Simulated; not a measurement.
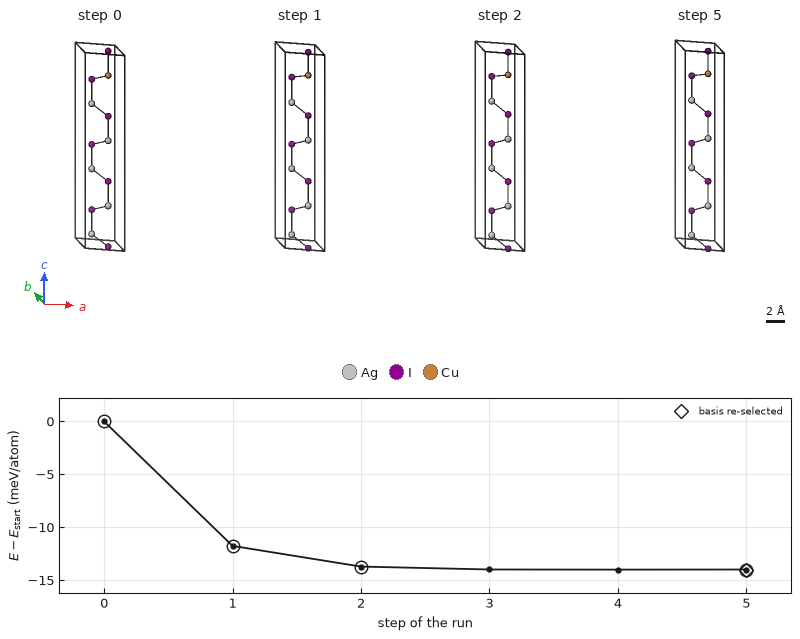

Frames of a relaxation of a crystal of CuAg5I6 (set up in P3m1), marked on the history of the run. The picture is a ball-and-stick view of the cell of the calculation, seen slightly off an axis.

Case: superlattice of 5 and 1 planes along [0 0 1].

Theory: DFT PBE, scalar-relativistic, plane waves, PAW. Settings: plane-wave cutoff 420 eV; k-point mesh 6 × 6 × 2; occupations gaussian; smearing width 0.02 eV; no spin polarisation; cell and atoms relaxed; force threshold 0.01 eV/Å; at most 45 steps.

What happens along the run?

The atom that moves furthest relative to the cell is an I atom (0.25 Å along −c). Largest moves by element: I 0.25 Å, Ag 0.22 Å, Cu 0.03 Å. The volume changes by −0.1 %, with a = b 4.621 → 4.595 Å (−0.6 %), c 22.675 → 22.919 Å (+1.1 %). Near-neighbour distances that change, for instance: Cu–I 2.832 → 2.641 Å, Cu–I 2.831 → 2.748 Å, Ag–I 2.831 → 2.857 Å. Among the angles between lasting bonds that change: Cu–I–Ag 109.5° → 105.1°, I–Cu–I 109.5° → 105.1°, I–Cu–I 109.4° → 113.5°. The space group stays P3m1 (No. 156). The energy falls by 14.0 meV per atom in 4 accepted moves (5 points after the start). The largest force component goes from 0.67 to 0.0037 eV/Å. Pressure: 0.20 GPa at the start and 0.00 GPa at the end. The SCF was repeated once at an unchanged geometry on a basis and grid sized afresh for the cell, which shifted the energy by less than 0.05 meV per atom at most. Energy changes below include the shifts from bases selected anew. From step 0 to 1: I atoms move most (0.20 Å), volume +0.7 %, energy −11.8 meV per atom. From step 1 to 2: an I atom moves most (0.11 Å), volume −0.5 %, energy −2.0 meV per atom. From step 2 to 5: an Ag atom moves most (0.03 Å), volume −0.2 %, energy −0.3 meV per atom.

The PBE cell relaxation behind this (12 atoms in its input) took 11 min of wall time on 2 threads of Arm Neoverse N1, with a peak memory of 1.2 GiB. Launch command: `dft run input.yaml --threads 2 --pin off --max-ram 5120MiB --backend cpu --events-out ev --progress --plain --runs-dir out`. The host was shared with other jobs. The program was a development build.
